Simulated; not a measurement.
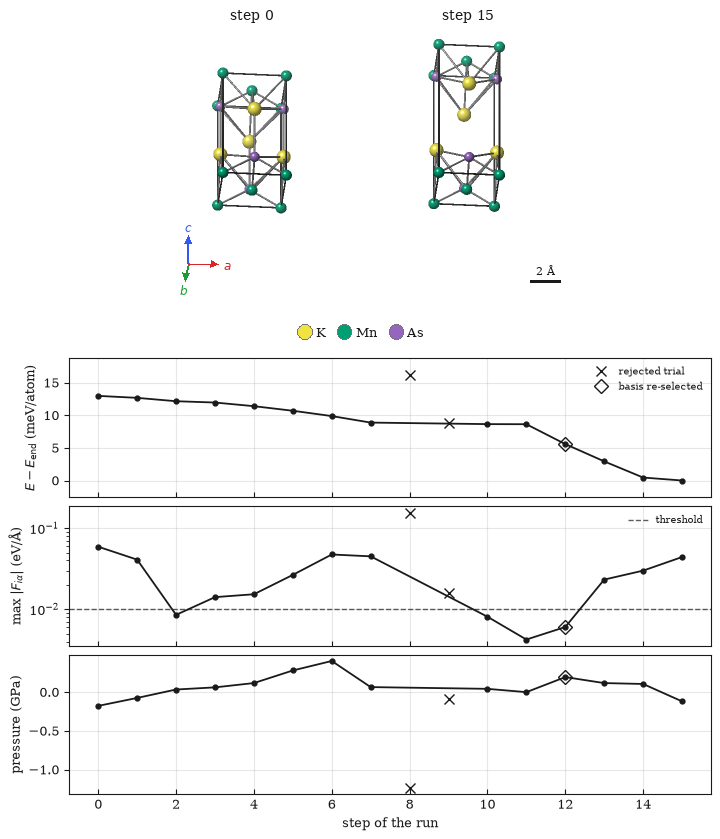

First and last geometry of a relaxation of crystalline KMnAs (built on the database type), with the history of the run. Style: ball-and-stick. Shown: the cell of the calculation, from a free direction.

Case: structure listed in a database for this formula (P4/nmm, No. 129).

All numbers below come from DFT PBE, scalar-relativistic, plane waves, PAW.

Input
```yaml
crystal:
  lattice:
    - [4.371867, 0.0, 0.0]
    - [0.0, 4.371867, 0.0]
    - [0.0, 0.0, 7.974631]
  atoms:
    - { symbol: K, position: [0.5, 0.0, 0.652858] }
    - { symbol: K, position: [0.0, 0.5, 0.347142] }
    - { symbol: Mn, position: [0.5, 0.5, 0.0], spin: 4.05 }
    - { symbol: Mn, position: [0.0, 0.0, 0.0], spin: 4.05 }
    - { symbol: As, position: [0.5, 0.0, 0.170735] }
    - { symbol: As, position: [0.0, 0.5, 0.829265] }
basis:
  ecutwfc: 420
kpoints:
  mp_grid: { grid: [8, 8, 6] }
hamiltonian:
  xc: pbe
scf:
  occupations: { method: gaussian, width: 0.1 }
output:
  forces: true
  stress: true
  eigenvalues: true
  populations: true
magnetization:
  spin_polarized: true
relax:
  adjacent_minimum: "off"
  f_tol: 0.01
  max_steps: 80
  cell: { stress_tol: 0.05 }
```

Command:
```bash
dft run input.yaml --threads 1 --pin off --max-ram 2560MiB --backend cpu --events-out ev --progress --plain --runs-dir out
```

Read the history and describe the run.

The run was cut off at its time limit before the relaxation converged, so the last structure is only a point on the way. The largest moves relative to the cell, 0.53 Å, are those of K1 and K2. K2 goes along −c. Largest moves by element: K 0.53 Å, As 0.41 Å. Mn stays in place. The drawn cell changes as follows: a = b 4.372 → 4.176 Å (−4.5 %), c 7.975 → 10.283 Å (+28.9 %); the volume changes by +17.7 %. Near-neighbour distances that change, for instance: K1–As5 3.845 → 5.897 Å, K1–As5 (another image) 4.130 → 4.386 Å, K1–Mn3 3.527 → 3.690 Å, Mn3–As5 2.575 → 2.483 Å. The space group stays P4/nmm (No. 129). Over 12 accepted moves (15 points after the start) the energy falls by 13.0 meV per atom. The largest force component goes from 0.059 to 0.044 eV/Å. Pressure: −0.18 GPa at the start and −0.12 GPa at the end. The line search rejected the trial steps at points 8, 9 of the run, counted from 0. The SCF was repeated once at an unchanged geometry on a basis and grid sized afresh for the cell, which shifted the energy by 3.0 meV per atom at most.

Run time: the PBE cell relaxation behind this (6 atoms in its input) was stopped at its time limit after 23 min of wall time on one thread of Intel Xeon Platinum 8259CL (Skylake/Cascade Lake), with a peak memory of 0.99 GiB. The host was shared, so the time is rough. The program was a development build.
